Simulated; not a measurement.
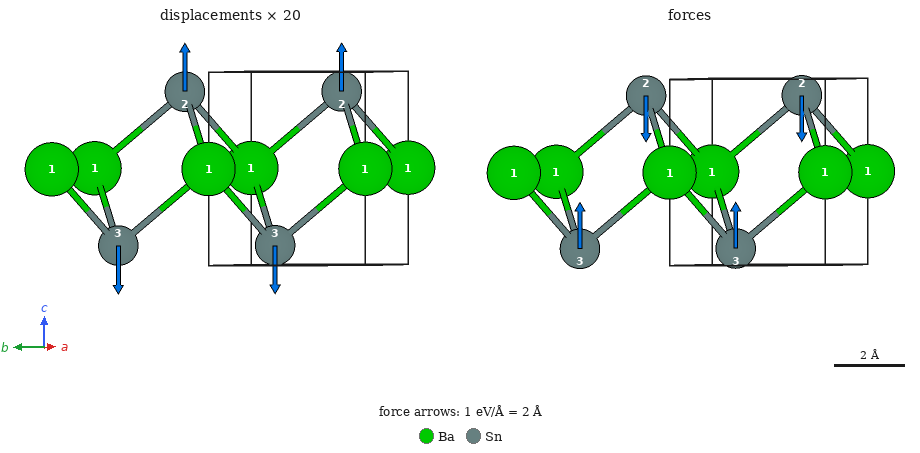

Left: a symmetric starting cell of BaSn2, with blue arrows for the displacements applied to it (without the part that the change of the cell carries along). Right: the displaced structure with the computed forces. Besides, the cell is strained by −3.7 % along c and −0.7 % across it (volume −4.9 %). The picture is a ball-and-stick view of the cell of the calculation, repeated 1 × 2 × 1 with one cell outlined, seen from a free direction.

Method: DFT PBE, scalar-relativistic, plane waves, PAW. Set-up: plane-wave cutoff 420 eV; k-point mesh 12 × 12 × 8; occupations gaussian; smearing width 0.1 eV; no spin polarisation.

> Describe the distortion and the response.

The Sn atoms are displaced by 0.07 Å relative to the cell: Sn2 0.07 Å along +c. No relaxation follows. The starting cell wasn't computed here and needn't be at equilibrium, so the pressure needn't be due to the change alone. The pressure is 4.5 GPa (not all of it need come from the change, since the unchanged cell can be under pressure at this level too). The principal stresses (compression positive) are 3.7 GPa along c and 4.8 GPa across it. The largest forces, 0.68 eV/Å, act on Sn2 and Sn3; on Sn2 it points along −c. The forces point straight back along the displacements (cosine −1.00). Some distances before and after: Sn–Sn 2.919 → 2.835 Å, Ba–Sn 3.473 → 3.453 Å. The space group stays P-3m1 (No. 164).

Run time: the PBE single point behind this (3 atoms in its input) took 25 s (wall time) on one thread (processor not recorded). The command was `dft run input.yaml --threads 1 --pin off --max-ram 1331MiB --backend cpu --events-out ev --progress --plain --runs-dir out`. The program was a development build.
